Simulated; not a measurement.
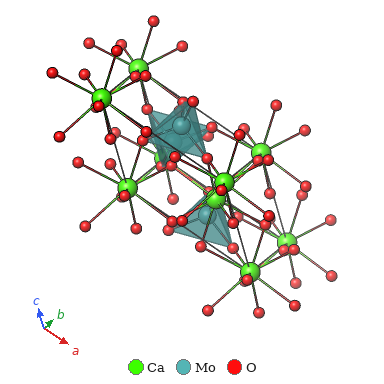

System: CaMoO₄, space group I4_1/a (No. 88). The picture shows the cell.

Input of the run:
```
crystal:
  lattice:
    - [-2.6025163583, 2.6025163583, 5.6531458655]
    - [2.6025163583, -2.6025163583, 5.6531458655]
    - [2.6025163583, 2.6025163583, -5.6531458655]
  atoms:
    - { symbol: Ca, position: [0.75, 0.25, 0.5] }
    - { symbol: Ca, position: [0.0, 0.0, 0.0] }
    - { symbol: Mo, position: [0.25, 0.75, 0.5] }
    - { symbol: Mo, position: [0.5, 0.5, 0.0] }
    - { symbol: O, position: [0.578598959, 0.9874766657, 0.8949237181] }
    - { symbol: O, position: [0.7374766657, 0.3425529476, 0.9088777067] }
    - { symbol: O, position: [0.0925529476, 0.6836752409, 0.1050762819] }
    - { symbol: O, position: [0.4336752409, 0.828598959, 0.0911222933] }
    - { symbol: O, position: [0.171401041, 0.2625233343, 0.6050762819] }
    - { symbol: O, position: [0.0125233343, 0.9074470524, 0.5911222933] }
    - { symbol: O, position: [0.6574470524, 0.5663247591, 0.3949237181] }
    - { symbol: O, position: [0.3163247591, 0.421401041, 0.4088777067] }
kpoints:
  mp_grid: { grid: [6, 6, 6] }
hamiltonian:
  xc: pbesol
scf:
  occupations: { method: fixed }
phonons:
  method: dfpt
  dielectric: true
  qpoints: [[0, 0, 0]]
  rigid_motions: translations
```

Run as:
```bash
dft run input.yaml --threads 4 --pin off --max-ram 7372MiB --backend cpu --events-out ev --progress --plain --runs-dir out
```

Method: Born effective charges by linear response at the zone centre, in units of the proton charge, Cartesian axes of the given cell; DFT, PBEsol, plane waves, PAW. Level: PBEsol, no spin polarisation.

periodic directions 3; potentials PAW; wave cutoff 420 eV; k mesh 6×6×6.

Describe the result: the mean Born effective charge of each atom. The cases: Ca 1; Ca 2; Mo 1; Mo 2; O 1; O 2; O 3; O 4; O 5; O 6; O 7; O 8.

Mo 1 and Mo 2 share the largest size, 4.51 e, and the charges add up to 0.00 e. O 1, O 2, O 3, O 4, O 5, O 6, O 7 and O 8 are equally anisotropic; for O 1: its diagonal components run from −2.13 to −1.57 e.

```csv
atom,mean Born effective charge (e),Born charge xx (e),Born charge zz (e)
Ca 1,2.93,3.025,2.726
Ca 2,2.93,3.025,2.726
Mo 1,4.51,4.371,4.795
Mo 2,4.51,4.371,4.795
O 1,-1.86,-1.572,-1.880
O 2,-1.86,-2.127,-1.880
O 3,-1.86,-1.572,-1.880
O 4,-1.86,-2.127,-1.880
O 5,-1.86,-1.572,-1.880
O 6,-1.86,-2.127,-1.880
O 7,-1.86,-1.572,-1.880
O 8,-1.86,-2.127,-1.880
```

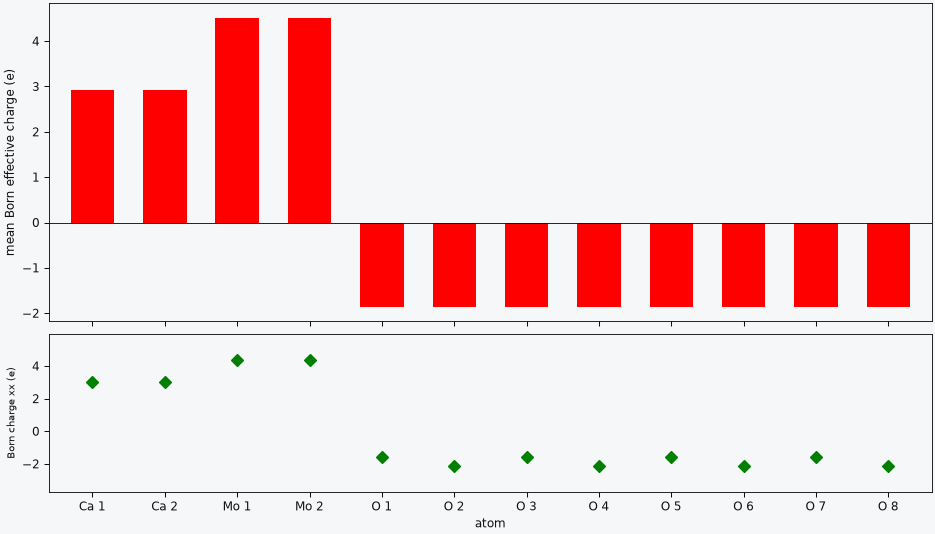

Cost: the PBEsol phonon run behind this took 8.1 min of wall time on 4 threads of Arm Neoverse V2, with a peak memory of 4 GiB. The host was shared, so the time is rough. The program was a development build.
